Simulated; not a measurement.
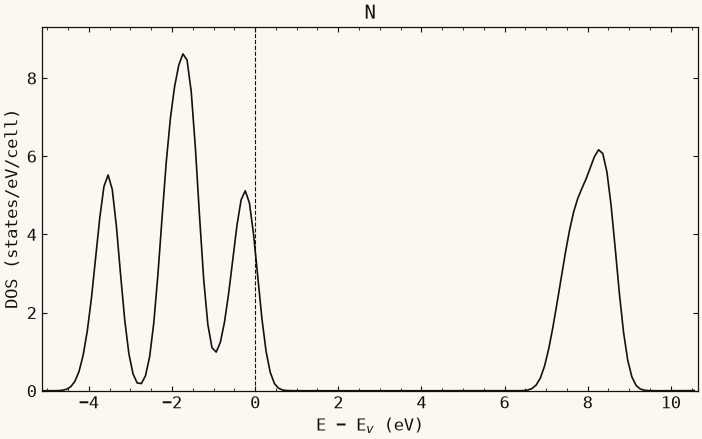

Density of states. Energies are counted from the top of the valence band. The DOS curve is built from the levels of the k mesh with Gaussians 0.55 eV wide, which also blur the band edges; ripples of that width can come from the mesh.

Structure: N, space group P6_3/mmc, 4 atoms in the cell, relaxed with r2SCAN+rVV10; a = 3.579 Å, c = 7.641 Å (hexagonal axes).

PBE, built-in PAW set, no spin polarisation, no spin-orbit coupling, 12×12×4 k mesh, 420 eV cutoff.

Metal or insulator, going by the density of states?

There is a gap; over the k points computed it is 7.08 eV.

Where is the tallest peak of the filled states in the window?

Within the window shown, the tallest peak of the filled states lies 1.7 eV under the valence-band top, at about 8.6 states per eV and cell.

LDA, GGA and most meta-GGA functionals understate gaps. The cell comes from a database of computed structures, and whether it is the stable form of this composition wasn't checked.

Run time: the PBE band structure behind this (4 atoms in its input) took 1.1 s of wall time on 2 threads of AMD EPYC 9R45 (Zen 5). The host was shared, so the time is rough. The program was a development build.
